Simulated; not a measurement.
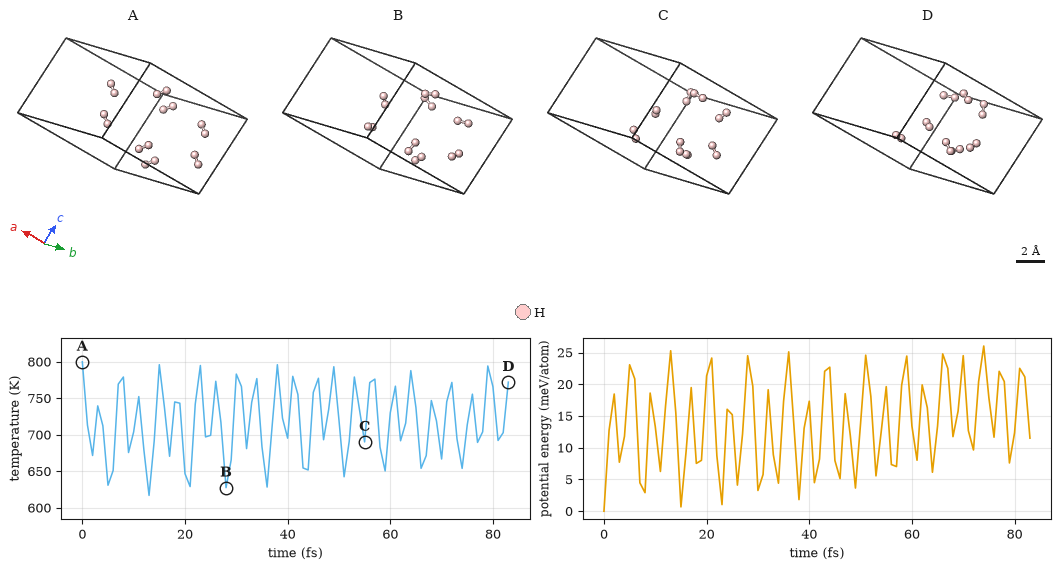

A Born-Oppenheimer molecular dynamics run of a 16-atom cell of H (set up in P2_12_12_1), 83 fs long. Frames (A at 0 fs, B at 28 fs, C at 55 fs, D at 83 fs) and the history of the run. A ball-and-stick model of the simulation cell, seen from a free direction. Atoms that leave the cell re-enter on the other side.

Computed with an electronic-structure code, DFT PBE, scalar-relativistic, plane waves, PAW. Settings: plane-wave cutoff 420 eV; k-point mesh 2 × 2 × 2; Fermi-Dirac smearing 0.0689 eV; volume 1.02 times that of the reference cell; Nosé-Hoover thermostat (NVT); set temperature 800 K; time step 1 fs.

Question: What do the frames and curves show?

Answer: In the second half of the run the atoms are, in the root-mean-square, this far from where they began (common drift taken out): H 1.56 Å. The molecules turn and drift from their places. The mean temperature in the second half is 721 K (standard deviation 45 K). The potential energy in the second half lies on average 15.4 meV per atom above the first frame. The mean pressure there is 0.1 GPa. The conserved quantity stays between −0.097 and 3.7 meV per atom of its start. A straight-line fit has a slope that amounts to +0.11 meV per atom over 83 fs (0.1 % of the mean kinetic energy), and the ripple about it is 18 % of the kinetic energy's fluctuation. That is tolerable for a short run, though not tight (an offset or drift over 2 % of the kinetic energy, or a ripple over 7 %). The time step of 1 fs is long for the fastest vibrations here (lightest element hydrogen).

The run took about 4 core-minutes on a shared host.
